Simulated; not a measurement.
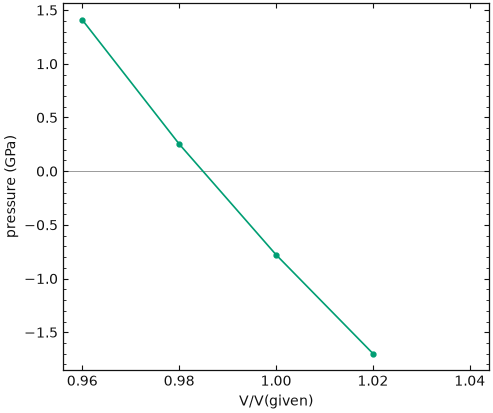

The figure shows the pressure against V/V(given) for BiTe, space group R-3m (No. 166).

Cell as given: a = 4.339 Å, b = 4.339 Å, c = 4.339 Å, α = 67.88°, β = 67.88°, γ = 67.88°; 2 atoms.

Method: periodic Kohn-Sham DFT of a crystal at fixed atoms, scaled to the stated factor times the given cell; pressure positive in compression. Level: r2SCAN, no spin-orbit coupling.

- method: all-electron LAPW
- relativity: scalar
- k mesh: 11×11×11
- occupations: Fermi–Dirac
- smearing width: 0.03 eV
- basis error target: 0.5 (meV/atom)
- nucleus: Gaussian

V(given) is 33.72 Å³/atom.

The point at V/V(given) 1.04 is left out of the plot. What does the calculation give there?

```json
{"V/V(given)": "1.04", "pressure (GPa)": "-2.517"}
```

Note: no spin-orbit coupling on heavy atoms; the atomic fractions, and in a volume scan the shape, are frozen while scaling, which makes layered, chain and framework solids too stiff.

Cost: 5 timed runs behind this (inputs of 2 atoms) took 30 to 44 s of wall time each (median 31 s), on one thread of Intel Xeon 6975P-C (Granite Rapids). The hosts were shared, so the times are rough. The program was a development build.
